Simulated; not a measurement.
Read the following structure.

```
Sc As
1.0
     5.48700    0.00000    0.00000
     0.00000    5.48700    0.00000
     0.00000    0.00000    5.48700
Sc As
4 4
Cartesian
  0.0000 0.0000 0.0000
  0.0000 2.7435 2.7435
  2.7435 0.0000 2.7435
  2.7435 2.7435 0.0000
  2.7435 0.0000 0.0000
  2.7435 2.7435 2.7435
  0.0000 0.0000 2.7435
  0.0000 2.7435 0.0000
```

### What crystal do these data define?

Chemical formula ScAs. It is face-centred cubic, space group Fm-3m (No. 225). It belongs to the family called rock salt (NaCl type). Content of the cell: 4 Sc, 4 As (Z = 4). Each Sc atom is coordinated by six As in an octahedral arrangement at 2.74 Å. Each As atom has six Sc in an octahedral arrangement at 2.74 Å around it. The bonds build a three-dimensional framework.

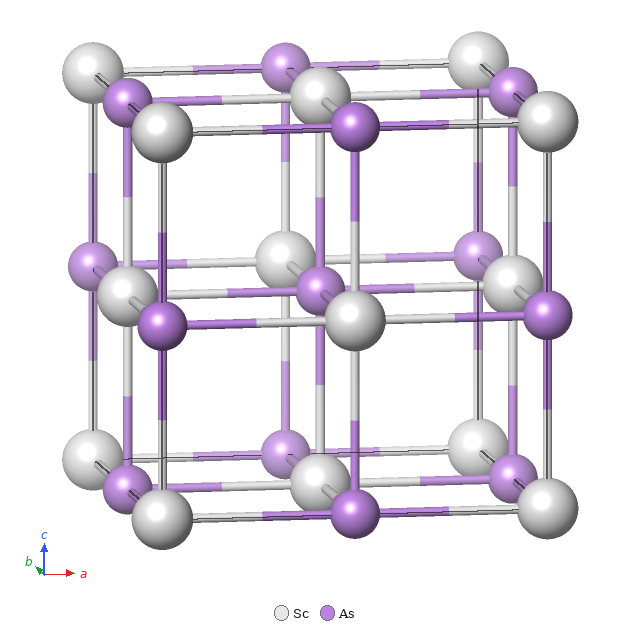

Ball-and-stick drawing of the structure, looking slightly off an axis. The conventional unit cell is outlined; an atom on or near a face, edge or corner is repeated at each equivalent position. Colours: scandium white, arsenic purple.

The model was built from a structure as deposited in the Crystallography Open Database. Earlier steps of the study may have refined or changed the cell and positions. A calculation with the program used it as input.

At this level of theory the cell isn't at rest (stretched, at -6 GPa), so its distances can differ from those at equilibrium, the more so the softer the solid.

Time and hardware: the LDA single point behind this (2 atoms in its input) took 4.3 s of wall time on one thread (processor not recorded). Command: `dft run input.yaml --threads 1 --pin off --max-ram 1228MiB --backend cpu --events-out ev --progress --plain --runs-dir out`. The program was a development build.
